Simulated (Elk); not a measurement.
CrPdO$_{2}$: single-point calculation (part 2 of 2)

Continued. System: CrPdO$_{2}$ (R-3m, 4 atoms in the cell). Method: DFT, PBE, all-electron APW+lo, Dirac cores, scalar-relativistic bands, spin-polarised (Elk 11.2.3 (patched build)); R·Gmax 7.5, 9×9×9 k-mesh, collinear spins. The structure derives from a Materials Project entry. It belongs to a series of runs on one base structure; here: magnetic structure factors without spin-orbit coupling, Elk.

Geometry of the input (Å; fractional positions):
```
1.4721  0.8499  6.0194
-1.4721  0.8499  6.0194
0.0000  -1.6998  6.0194
Cr 0.5000  0.5000  0.5000
Pd 0.0000  0.0000  0.0000
O  0.8887  0.8887  0.8887
O  0.1113  0.1113  0.1113
```

INFO.OUT, continued
```
Charges :
 core                        :    42.00000000
 valence                     :    44.00000000
 interstitial                :    8.478180009
 muffin-tins (core leakage)
  species : 1 (Cr)
   atom 1                    :    21.34876408     ( -0.7077549657E-06)
  species : 2 (Pd)
   atom 1                    :    41.72582474     ( -0.1345645252E-05)
  species : 3 (O)
   atom 1                    :    7.223615584     (  0.6969466626E-07)
   atom 2                    :    7.223615584     (  0.6969466626E-07)
 total in muffin-tins        :    77.52181999
 total calculated charge     :    85.99968461
 total charge                :    86.00000000
 error                       :   0.3153853916E-03

Moments :
 interstitial                :   0.3054465126
 muffin-tins
  species : 1 (Cr)
   atom 1                    :    1.930182049
  species : 2 (Pd)
   atom 1                    :  -0.3632585708E-01
  species : 3 (O)
   atom 1                    :   0.7095633162E-02
   atom 2                    :   0.7095633162E-02
 total in muffin-tins        :    1.908047458
 total moment                :    2.213493971

┌─────────────────┐
│ Loop number : 2 │
└─────────────────┘

Energies :
 Fermi                       :     0.27670936470455
 sum of occupied eigenvalues :     -3704.8494855034
 electron kinetic            :      6468.4994811307
 core electron kinetic       :      6177.7293935166
 Coulomb                     :     -12508.920766780
 Coulomb potential           :     -9933.1255223445
 nuclear-nuclear             :     -786.96937900847
 electron-nuclear            :     -13527.657750361
 Hartree                     :      1805.7063625894
 Madelung                    :     -7542.3580056078
 xc potential                :     -240.12076636471
 xc effective B-field        :    -0.11077964526301
 external B-field            :      0.0000000000000
 exchange                    :     -205.25595350186
 correlation                 :     -4.0633840333762
 electron entropic           :    -0.97878813206611E-03
 total energy                :     -6249.7416019727
 (external B-field energy excluded from total)

Charges :
 core                        :    42.00000000
 valence                     :    44.00000000
 interstitial                :    8.435187448
 muffin-tins (core leakage)
  species : 1 (Cr)
   atom 1                    :    21.21379163     ( -0.7077687822E-06)
  species : 2 (Pd)
   atom 1                    :    41.95439282     ( -0.1349269674E-05)
  species : 3 (O)
   atom 1                    :    7.198314048     (  0.7107579436E-07)
   atom 2                    :    7.198314048     (  0.7107579436E-07)
 total in muffin-tins        :    77.56481255
 total calculated charge     :    85.99968106
 total charge                :    86.00000000
 error                       :   0.3189384772E-03

Moments :
 interstitial                :   0.3495694975
 muffin-tins
  species : 1 (Cr)
   atom 1                    :    2.024269196
  species : 2 (Pd)
   atom 1                    :  -0.4722007573E-01
  species : 3 (O)
   atom 1                    :   0.1375960555E-01
   atom 2                    :   0.1375960555E-01
 total in muffin-tins        :    2.004568331
 total moment                :    2.354137829

RMS change in Kohn-Sham potential (target) :    1.534545229     (  0.1000000000E-05)
Absolute change in total energy (target)   :   0.7276074453     (  0.1000000000E-04)

[... loops left out ...]

┌──────────────────┐
│ Loop number : 21 │
└──────────────────┘

Energies :
 Fermi                       :     0.33136857737489
 sum of occupied eigenvalues :     -3699.3358700610
 electron kinetic            :      6483.7977961844
 core electron kinetic       :      6177.3349776986
 Coulomb                     :     -12522.160575018
 Coulomb potential           :     -9909.6828313957
 nuclear-nuclear             :     -786.96937900847
 electron-nuclear            :     -13577.836698389
 Hartree                     :      1842.6455023794
 Madelung                    :     -7567.3191593200
 xc potential                :     -273.28432343781
 xc effective B-field        :    -0.16648352058268
 external B-field            :      0.0000000000000
 exchange                    :     -206.05684469389
 correlation                 :     -4.0815683550161
 electron entropic           :    -0.30536833316186E-03
 total energy                :     -6248.5014972507
 (external B-field energy excluded from total)

Charges :
 core                        :    42.00000000
 valence                     :    44.00000000
 interstitial                :    7.910098249
 muffin-tins (core leakage)
  species : 1 (Cr)
   atom 1                    :    21.49639085     ( -0.7082281339E-06)
  species : 2 (Pd)
   atom 1                    :    43.40856208     ( -0.1380277407E-05)
  species : 3 (O)
   atom 1                    :    6.592474409     (  0.9307198301E-07)
   atom 2                    :    6.592474409     (  0.9307198301E-07)
 total in muffin-tins        :    78.08990175
 total calculated charge     :    85.99964258
 total charge                :    86.00000000
 error                       :   0.3574219349E-03

Moments :
 interstitial                :   0.3821926483
 muffin-tins
  species : 1 (Cr)
   atom 1                    :    2.479370783
  species : 2 (Pd)
   atom 1                    :   0.3084768418E-01
  species : 3 (O)
   atom 1                    :  -0.1101896982E-02
   atom 2                    :  -0.1101896982E-02
 total in muffin-tins        :    2.508014673
 total moment                :    2.890207322

RMS change in Kohn-Sham potential (target) :   0.4906217791E-06 (  0.1000000000E-05)
Absolute change in total energy (target)   :   0.5330953172E-05 (  0.1000000000E-04)

Convergence targets achieved

┌──────────────────┐
│ Loop number : 22 │
└──────────────────┘

Energies :
 Fermi                       :     0.33136824439041
 sum of occupied eigenvalues :     -3699.3358802310
 electron kinetic            :      6483.7977898753
 core electron kinetic       :      6177.3349724093
 Coulomb                     :     -12522.160578119
 Coulomb potential           :     -9909.6828245320
 nuclear-nuclear             :     -786.96937900847
 electron-nuclear            :     -13577.836711419
 Hartree                     :      1842.6455123085
 Madelung                    :     -7567.3191658526
 xc potential                :     -273.28433526457
 xc effective B-field        :    -0.16648232440247
 external B-field            :      0.0000000000000
 exchange                    :     -206.05684404766
 correlation                 :     -4.0815684448808
 electron entropic           :    -0.30538809293910E-03
 total energy                :     -6248.5015061239
 (external B-field energy excluded from total)

Charges :
 core                        :    42.00000000
 valence                     :    44.00000000
 interstitial                :    7.910098279
 muffin-tins (core leakage)
  species : 1 (Cr)
   atom 1                    :    21.49639026     ( -0.7082279616E-06)
  species : 2 (Pd)
   atom 1                    :    43.40856276     ( -0.1380277460E-05)
  species : 3 (O)
   atom 1                    :    6.592474348     (  0.9307211291E-07)
   atom 2                    :    6.592474348     (  0.9307211291E-07)
 total in muffin-tins        :    78.08990172
 total calculated charge     :    85.99964258
 total charge                :    86.00000000
 error                       :   0.3574216569E-03

Moments :
 interstitial                :   0.3821939731
 muffin-tins
  species : 1 (Cr)
   atom 1                    :    2.479357980
  species : 2 (Pd)
   atom 1                    :   0.3084061318E-01
  species : 3 (O)
   atom 1                    :  -0.1095684005E-02
   atom 2                    :  -0.1095684005E-02
 total in muffin-tins        :    2.508007225
 total moment                :    2.890201199

┌──────────────────────────────┐
│ Self-consistent loop stopped │
└──────────────────────────────┘

Wrote STATE.OUT
```

File SYMCRYS.OUT
```
(translation vectors and rotation matrices are in lattice coordinates)

  12 : nsymcrys

Crystal symmetry :    1
 spatial translation :
   0.000000000       0.000000000       0.000000000
 spatial rotation :
   1   0   0
   0   1   0
   0   0   1
 global spin rotation :
   1   0   0
   0   1   0
   0   0   1

Crystal symmetry :    2
 spatial translation :
   0.000000000       0.000000000       0.000000000
 spatial rotation :
  -1   0   0
   0  -1   0
   0   0  -1
 global spin rotation :
   1   0   0
   0   1   0
   0   0   1

Crystal symmetry :    3
 spatial translation :
   0.000000000       0.000000000       0.000000000
 spatial rotation :
   0  -1   0
  -1   0   0
   0   0  -1
 global spin rotation :
   1   0   0
   0   1   0
   0   0   1

Crystal symmetry :    4
 spatial translation :
   0.000000000       0.000000000       0.000000000
 spatial rotation :
   0  -1   0
   0   0  -1
  -1   0   0
 global spin rotation :
   1   0   0
   0   1   0
   0   0   1

Crystal symmetry :    5
 spatial translation :
   0.000000000       0.000000000       0.000000000
 spatial rotation :
   0   0  -1
  -1   0   0
   0  -1   0
 global spin rotation :
   1   0   0
   0   1   0
   0   0   1

Crystal symmetry :    6
 spatial translation :
   0.000000000       0.000000000       0.000000000
 spatial rotation :
   0   0  -1
   0  -1   0
  -1   0   0
 global spin rotation :
   1   0   0
   0   1   0
   0   0   1

Crystal symmetry :    7
 spatial translation :
   0.000000000       0.000000000       0.000000000
 spatial rotation :
   0   0   1
   0   1   0
   1   0   0
 global spin rotation :
   1   0   0
   0   1   0
   0   0   1

Crystal symmetry :    8
 spatial translation :
   0.000000000       0.000000000       0.000000000
 spatial rotation :
   0   0   1
   1   0   0
   0   1   0
 global spin rotation :
   1   0   0
   0   1   0
   0   0   1

Crystal symmetry :    9
 spatial translation :
   0.000000000       0.000000000       0.000000000
 spatial rotation :
   0   1   0
   0   0   1
   1   0   0
 global spin rotation :
   1   0   0
   0   1   0
   0   0   1

Crystal symmetry :   10
 spatial translation :
   0.000000000       0.000000000       0.000000000
 spatial rotation :
   0   1   0
   1   0   0
   0   0   1
 global spin rotation :
   1   0   0
   0   1   0
   0   0   1

Crystal symmetry :   11
 spatial translation :
   0.000000000       0.000000000       0.000000000
 spatial rotation :
   1   0   0
   0   0   1
   0   1   0
 global spin rotation :
   1   0   0
   0   1   0
   0   0   1

Crystal symmetry :   12
 spatial translation :
   0.000000000       0.000000000       0.000000000
 spatial rotation :
  -1   0   0
   0   0  -1
   0  -1   0
 global spin rotation :
   1   0   0
   0   1   0
   0   0   1
```

File EVALCORE.OUT
```
Species :    1 (Cr), atom :    1
 n =  1, l =  0, k =  1 :   -215.6561054
 n =  2, l =  0, k =  1 :   -24.11142143
 n =  2, l =  1, k =  1 :   -20.40951420
 n =  2, l =  1, k =  2 :   -20.09186993

Species :    2 (Pd), atom :    1
 n =  1, l =  0, k =  1 :   -887.2498171
 n =  2, l =  0, k =  1 :   -129.2072837
 n =  2, l =  1, k =  1 :   -119.8190688
 n =  2, l =  1, k =  2 :   -113.9609683
 n =  3, l =  0, k =  1 :   -23.00048602
 n =  3, l =  1, k =  1 :   -19.29578107
 n =  3, l =  1, k =  2 :   -18.27457974
 n =  3, l =  2, k =  2 :   -11.71755987
 n =  3, l =  2, k =  3 :   -11.51391868

Species :    3 (O), atom :    1
 n =  1, l =  0, k =  1 :   -18.29289404

Species :    3 (O), atom :    2
 n =  1, l =  0, k =  1 :   -18.29289404
```

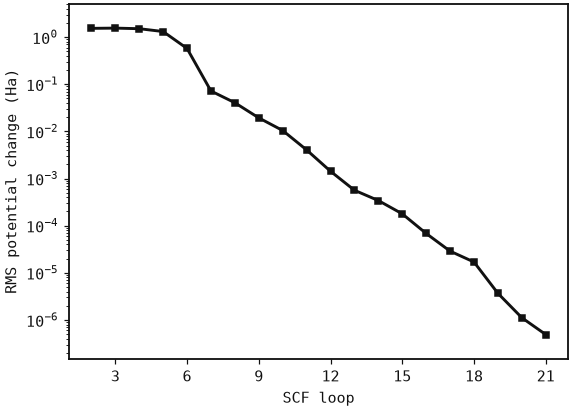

*Convergence of the self-consistent field: RMS potential change against the SCF loop.*

The residual falls almost steadily, with no more than small rises.

Time and hardware: the Elk run behind this (4 atoms in its input) needed 6.6 min of wall time on 2 threads of Arm Neoverse V2. Launch command: `OMP_NUM_THREADS=2 elk`. The host was shared with other jobs, which can slow a run.
